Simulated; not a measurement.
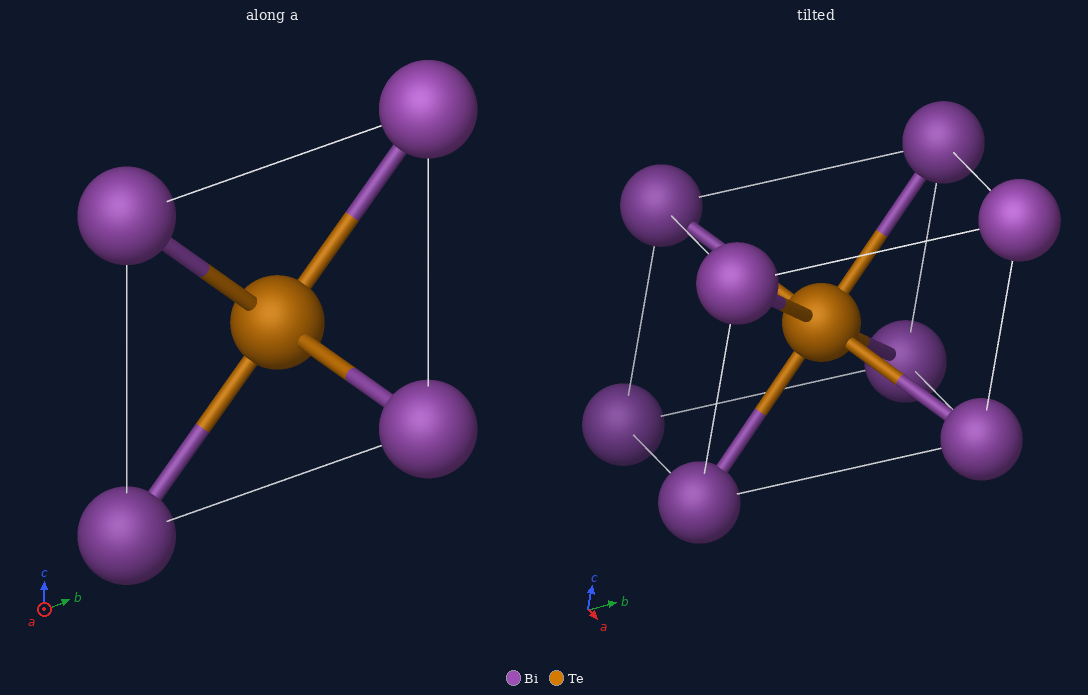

A ball-and-stick rendering, viewed along the a axis and slightly off an axis. The simulation cell is outlined; an atom on or near a face, edge or corner is repeated at each equivalent position.

Input used:
```yaml
crystal:
  lattice:
    - [0.0, 3.2005777449, 3.2005777449]
    - [3.2005777449, 0.0, 3.2005777449]
    - [3.2005777449, 3.2005777449, 0.0]
  atoms:
    - { symbol: Bi, position: [0.0, 0.0, 0.0] }
    - { symbol: Te, position: [0.5, 0.5, 0.5] }
basis:
  ecutwfc: 420
kpoints:
  mp_grid: { grid: [16, 16, 16] }
hamiltonian:
  xc: pbesol
scf:
  occupations: { method: fermi_dirac, width: 0.15 }
output:
  forces: true
  stress: true
  eigenvalues: true
elastic:
  mode: relaxed_ion
  stencil: two_point
```
Run as:
```sh
dft run input.yaml --threads 1 --pin off --max-ram 3072MiB --backend cpu --events-out ev --progress --plain --runs-dir out
```

Run with an electronic-structure code, DFT PBEsol, scalar-relativistic, plane waves, PAW and these settings: a 420 eV plane-wave basis, 16×16×16 k-mesh, Fermi-Dirac smearing of 0.15 eV, no spin polarisation.

### Is the electronic structure metallic or gapped?

No gap: in this calculation bands cross the Fermi level.

### Would the cell expand or shrink if it could?

The computed pressure is 0.0 GPa, close to zero.

Origin of the cell: a structure as deposited in the Crystallography Open Database. Earlier steps of the study may have refined or changed the cell and positions. A calculation with the program used it as input.

Time and hardware: the PBEsol elastic-constant run behind this (2 atoms in its input) took 5.1 min on one thread of Intel Xeon at 2.5 GHz (Skylake/Cascade Lake), with a peak memory of 0.96 GiB. The host was shared with other jobs. The program was a development build.
